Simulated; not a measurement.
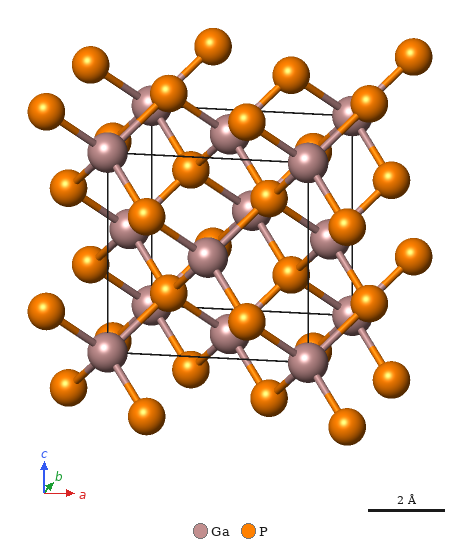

Reference structure: a symmetric starting cell of GaP. A ball-and-stick model of the conventional cell (4 times the calculation's cell), seen slightly off an axis. Lengths and directions refer to the drawn axes.

These are results of DFT PBEsol, scalar-relativistic, plane waves, PAW, not measurements. Settings: plane-wave cutoff 420 eV; k-point mesh 8 × 8 × 8; occupations gaussian; smearing width 0.02 eV; no spin polarisation.

Change: The cell is strained by −4.2 % along a and −1.2 % across it (volume −6.6 %), the atoms keeping their fractional coordinates. No relaxation follows. The starting cell wasn't computed here and needn't be at equilibrium, so the pressure needn't be due to the change alone.

Q: Predict the response.

A: The pressure is 5.9 GPa (not all of it need come from the change, since the unchanged cell can be under pressure at this level too). The principal stresses (compression positive) are 7.4 GPa along a and 5.2 GPa across it. All forces vanish by symmetry. Near-neighbour distances before and after: Ga–P 2.360 → 2.308 Å. The space group (tolerance 0.01 Å) goes from F-43m (No. 216) to I-4m2 (No. 119).

Drawn alike, the variant:

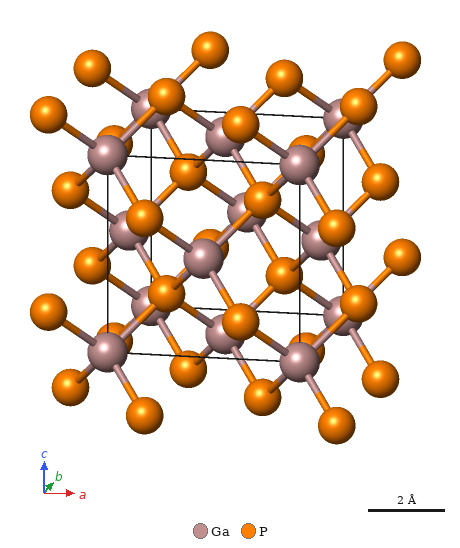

Run time: the PBEsol single point behind this (2 atoms in its input) needed 5.6 s of wall time on one thread (processor not recorded). Launch command: `dft run input.yaml --threads 1 --pin off --max-ram 1331MiB --backend cpu --events-out ev --progress --plain --runs-dir out`. The program was a development build.
